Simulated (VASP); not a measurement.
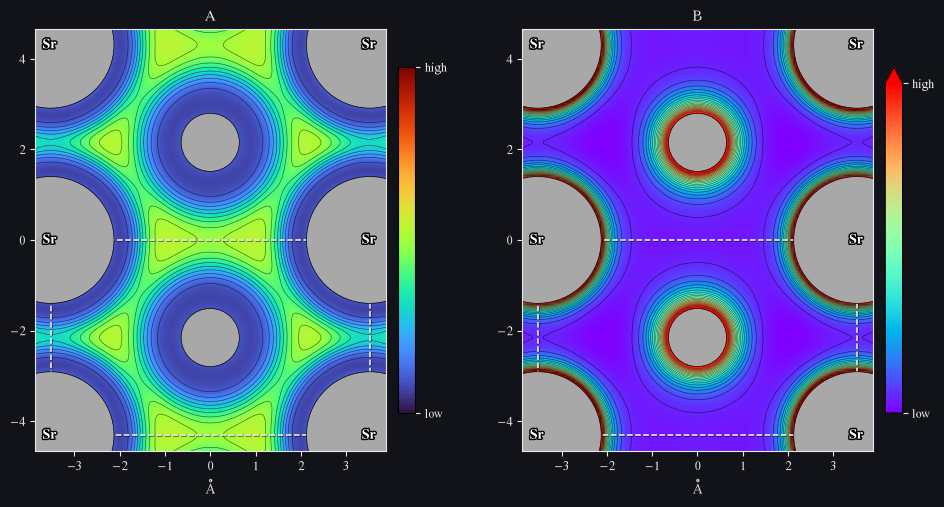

Sr: 2 fields on the (11̄0) plane of the conventional cell, with unlabelled colour scales. Grey discs cover the atomic cores.

Space group P6₃/mmc.

These are results of VASP 6.6.1, Kohn-Sham DFT of a periodic cell, PBEsol, VASP PAW PBE potentials, recommended, not measurements.

Which field does each panel show? The fields are: electron localisation function and valence pseudo-density.

Answer. Panel A: electron localisation function. Panel B: valence pseudo-density. From the grid: Sr–Sr (4.31 Å): the density is about 0.04 e/Å³ at the midpoint; the ELF is about 0.30 at the midpoint; no shared electron pair shows on this line.

Run time: the PBEsol single point behind this (2 atoms in its input) needed 47 s of wall time on one MPI rank of AMD EPYC 9R45 (Zen 5). Command: `mpirun -np 1 vasp_std > vasp.out`. The host was shared with other jobs, which can slow a run.
